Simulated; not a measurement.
# Calculations on BAsO₄

## 1. Relaxation

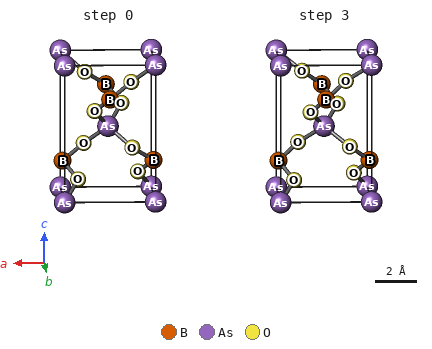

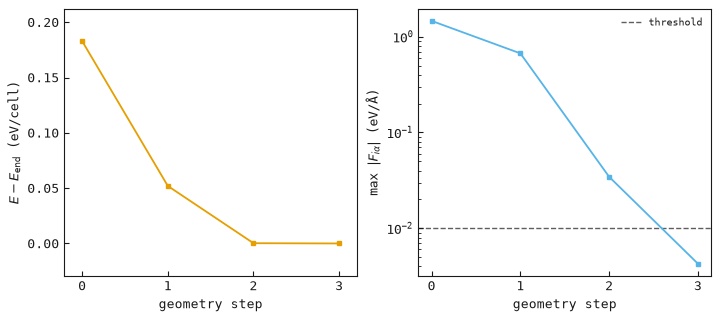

First and last geometry of a relaxation of crystalline BAsO$_{4}$ (set up in I-4), with the history of the run. The picture is a ball-and-stick view of the conventional cell (2 times the calculation's cell), seen from a free direction. Lengths and directions refer to the drawn axes.

Case: the database's cell, atoms relaxed.

All numbers below come from DFT r2SCAN, scalar-relativistic, plane waves, PAW.

Input
```yaml
crystal:
  lattice:
    - [-2.229, 2.229, 3.398]
    - [2.229, -2.229, 3.398]
    - [2.229, 2.229, -3.398]
  atoms:
    - { symbol: B, position: [0.75, 0.25, 0.5] }
    - { symbol: As, position: [0.0, 0.0, 0.0] }
    - { symbol: O, position: [0.4, 0.3, 0.42] }
    - { symbol: O, position: [0.7, 0.12, 0.1] }
    - { symbol: O, position: [0.88, 0.98, 0.58] }
    - { symbol: O, position: [0.02, 0.6, 0.9] }
basis:
  ecutwfc: 500
kpoints:
  mp_grid: { grid: [8, 8, 8] }
hamiltonian:
  xc: r2scan
scf:
  occupations: { method: gaussian, width: 0.02 }
output:
  forces: true
  stress: true
  eigenvalues: true
relax:
  adjacent_minimum: "off"
  f_tol: 0.01
  max_steps: 40
```

Run as
```bash
dft run input.yaml --threads 1 --pin off --max-ram 2560MiB --backend cpu --events-out ev --progress --plain --runs-dir out
```

**What do the curves and the structures tell?**

It converged. The largest moves, 0.087 Å, are those of O3, O4, O5 and O6. O4 goes along [2 0 1]. As and B stay in place. The cell stays as it was. Near-neighbour distances that change, for instance: As2–O3 1.661 → 1.685 Å, B1–O3 1.487 → 1.467 Å. Bond angles that change, for instance: O3–B1–O5 119.7° → 114.1°, O3–As2–O5 110.1° → 115.4°, O3–B1–O4 104.6° → 107.2°. The space group stays I-4 (No. 82). After 3 geometry steps the energy has fallen by 0.183 eV per cell of the calculation. The largest force component goes from 1.5 to 0.0043 eV/Å.

```
step  E − E(0), meV/atom  largest force component, eV/Å
   0                0.00                         1.4618
   1              -21.82                         0.6694
   2              -30.44                         0.0344
   3              -30.48                         0.0043
```

## 2. Relaxation

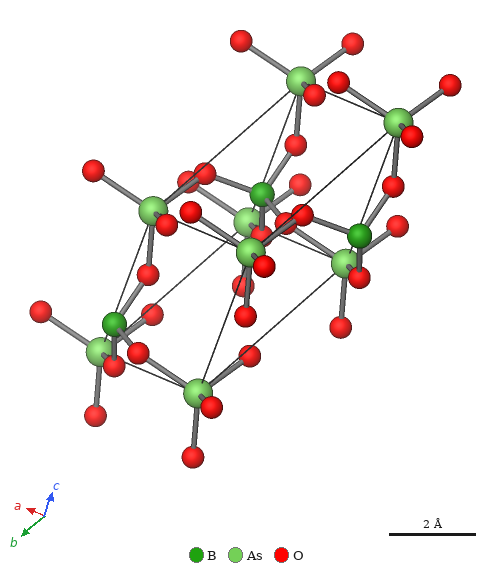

Crystalline BAsO$_{4}$ (set up in I-4), before the relaxation. The picture is a ball-and-stick view of the cell of the calculation, seen from a free direction.

Theory: DFT r2SCAN, scalar-relativistic, plane waves, PAW.

Input
```yaml
crystal:
  lattice:
    - [-2.238220207, 2.238220207, 3.4260340661]
    - [2.238220207, -2.238220207, 3.4260340661]
    - [2.238220207, 2.238220207, -3.4260340661]
  atoms:
    - { symbol: B, position: [0.75, 0.25, 0.5] }
    - { symbol: As, position: [0.0, 0.0, 0.0] }
    - { symbol: O, position: [0.4079583327, 0.2903576067, 0.4326879633] }
    - { symbol: O, position: [0.7096423933, 0.1423303565, 0.1176007259] }
    - { symbol: O, position: [0.8576696435, 0.9752703694, 0.5673120367] }
    - { symbol: O, position: [0.0247296306, 0.5920416673, 0.8823992741] }
basis:
  ecutwfc: 500
kpoints:
  mp_grid: { grid: [8, 8, 8] }
hamiltonian:
  xc: r2scan
scf:
  occupations: { method: gaussian, width: 0.02 }
output:
  forces: true
  stress: true
  eigenvalues: true
  write_density: true
  write_potential: true
  elf: true
  volumetric_format: npy
relax:
  adjacent_minimum: "off"
  f_tol: 0.005
  max_steps: 80
  cell: { stress_tol: 0.05 }
```

Command:
```bash
dft run input.yaml --threads 1 --pin off --max-ram 2560MiB --backend cpu --events-out ev --progress --plain --runs-dir out
```

Q: What does the optimiser find from here?

A: No atom moves by more than 0.005 Å relative to the cell. The volume changes by −0.2 %, with a = b = c 4.664 → 4.655 Å (−0.2 %), α 122.6° → 122.4°, β 122.6° → 122.4°, γ 85.5° → 85.9°. The space group stays I-4 (No. 82). Over 2 accepted moves (3 points after the start) the energy falls by 0.1 meV per atom. Largest force component: 0.024 eV/Å at the start, 0.0018 eV/Å at the end. Pressure: 0.00 GPa at the start and 0.00 GPa at the end. The SCF was repeated once at an unchanged geometry on a basis and grid sized afresh for the cell, which shifted the energy by less than 0.05 meV per atom at most.

History of the run:

```csv
step,"E − E(0), meV/atom","largest force component, eV/Å","pressure, GPa","volume, Å³/atom",note
0,0.00,0.0241,0.00,11.442,
1,-0.06,0.0177,0.03,11.435,
2,-0.12,0.0019,0.00,11.424,
3,-0.11,0.0018,0.00,11.424,"same geometry, new basis"
```

## 3. A change

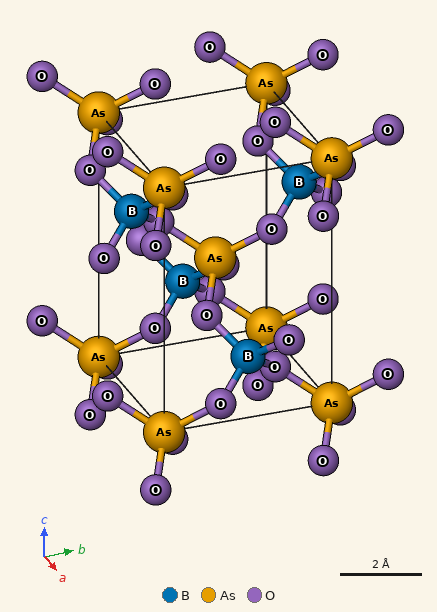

The starting point is crystalline BAsO$_{4}$ (set up in I-4). The picture is a ball-and-stick view of the conventional cell (2 times the calculation's cell), seen from a free direction. Lengths and directions refer to the drawn axes.

All numbers below come from DFT r2SCAN, scalar-relativistic, plane waves, PAW. (plane-wave cutoff 500 eV; k-point mesh 8 × 8 × 8; occupations gaussian; smearing width 0.02 eV; no spin polarisation)

The variant: The volume is changed by +6.0 %. The cell's shape and the atoms are relaxed at that volume.

Predict the response.

It costs 6.6 meV per atom. Pressure: 0.0 GPa before, −3.0 GPa after. The volume changes by +6.0 %, with a = b 4.486 → 4.607 Å (+2.7 %), c 6.814 → 6.846 Å (+0.5 %). The largest moves relative to the cell, 0.064 Å, are those of O atoms. As and B stay in place. Near-neighbour distances before and after: B–O 1.469 → 1.474 Å. The space group stays I-4 (No. 82).

The changed structure in the same view:

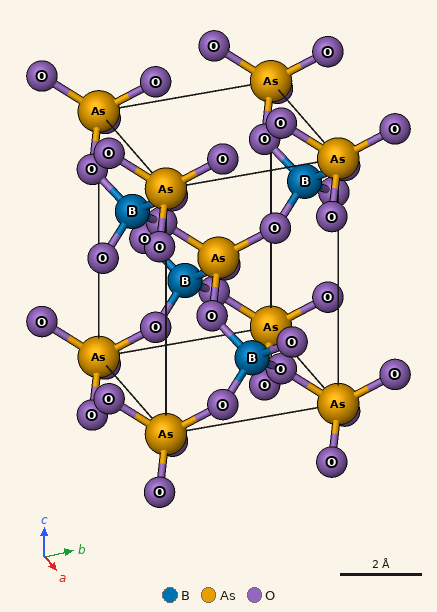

Wall-clock times with 6 atoms in the input: r2SCAN relaxation, 2.2 min; r2SCAN cell relaxation, 2.4 min; r2SCAN fixed-volume relaxation, 3.4 min; r2SCAN single point, 3.6 min. They ran on one thread of Arm Neoverse V1 or Intel Xeon Platinum 8259CL (Skylake/Cascade Lake). Each time covers all that its run computed. The hosts were shared, so the times are rough. The program was a development build.
